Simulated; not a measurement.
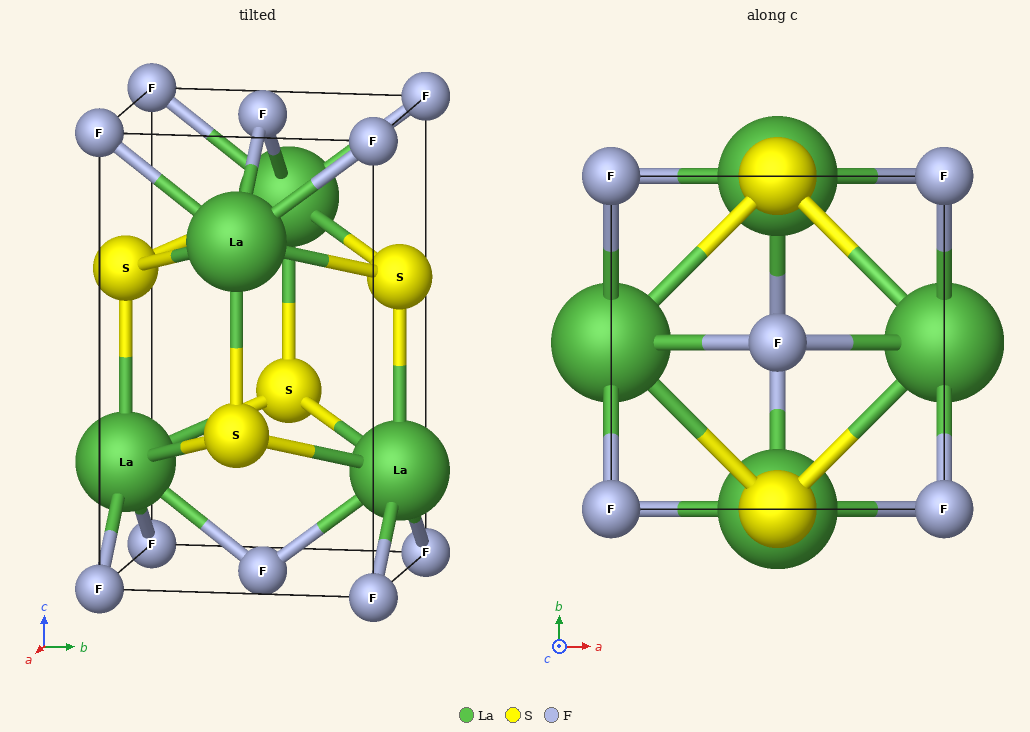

Ball-and-stick drawing of the structure, looking slightly off an axis and along the c axis. The conventional unit cell is outlined; an atom on or near a face, edge or corner is repeated at each equivalent position.

LaSF, PbFCl type, space group P4/nmm (No. 129), a = 4.203 Å, b = 4.203 Å, c = 6.972 Å, α = 90.00°, β = 90.00°, γ = 90.00°. Starting structure: a structure as deposited in the Crystallography Open Database. The cell was then strained or its atoms displaced on purpose. An electronic-structure calculation with the program was run on it.

This one geometry was computed with an electronic-structure code (DFT, plane waves, PAW) at three levels of theory: r2SCAN, HSE06 and PBE. It was relaxed with r2SCAN and then strained.

How does the band gap change with the level of theory?

Answer. PBE: a gap of 1.69 eV, direct; r2SCAN: a gap of 2.07 eV, direct; HSE06: a gap of 2.62 eV, direct.

Collect the results in a table.

Answer.
| level | cutoff (eV) | k-mesh of the run's cell | gap (eV) | pressure (GPa) |
| --- | --- | --- | --- | --- |
| r2SCAN | 500 | 6×6×4 | 2.07 | -6.2 |
| HSE06 | 420 | 4×4×2 | 2.62 | -6.5 |
| PBE | 420 | 6×6×4 | 1.69 | -5.1 |

Gaps are taken on the k-mesh or band path of each run.

Wall-clock times with 6 atoms in the input: PBE single point, 0.75 s; r2SCAN single point, 1.9 s; HSE06 single point, 26 s. They ran on 4 threads of AMD EPYC 9R45 (Zen 5). The times give a sense of scale, and aren't a controlled comparison. The hosts were shared, so the times are rough. The program was a development build.
